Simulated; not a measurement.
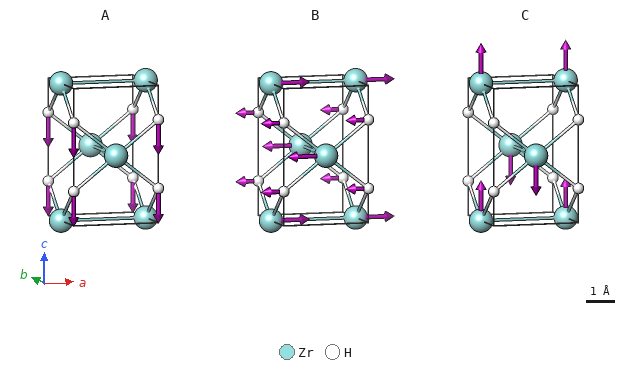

Three optical modes of a crystal of ZrH at the zone centre, in no order (one member of each degenerate set). The purple arrows give the relative displacements of the atoms. The picture is a ball-and-stick view of the cell of the calculation, seen slightly off an axis.

Level of theory: DFT PBEsol, scalar-relativistic, plane waves, PAW. Settings: plane-wave cutoff 420 eV; k-point mesh 14 × 14 × 8; occupations fermi dirac; smearing width 0.15 eV; no spin polarisation.

The frequencies depend somewhat on the k-mesh and the smearing.

### Rank the modes by frequency, softest first.

B (143 cm⁻¹), C (191 cm⁻¹), A (1252 cm⁻¹). B, E_u: All motion is along a; it mainly bends the Zr–Zr, H–Zr bonds. C, B₂u: The H atoms stay at rest; all motion is along c; atoms of one kind move against one another, with no net shift of their sublattice. A, A₂u: The Zr atoms hardly move; the H sublattice moves as a whole against them, along c; the kinetic energy is shared as H 99 %, Zr 1 %. The crystal is metallic in this run.

Timing: a run of the PBEsol phonon calculation behind this needed 2.1 min (wall time) on one thread of Arm Neoverse V2, with a peak memory of 1.2 GiB. The command was `dft run input.yaml --threads 1 --pin off --max-ram 3072MiB --backend cpu --events-out ev --progress --plain --runs-dir out`. The host was shared with other jobs. The program was a development build.
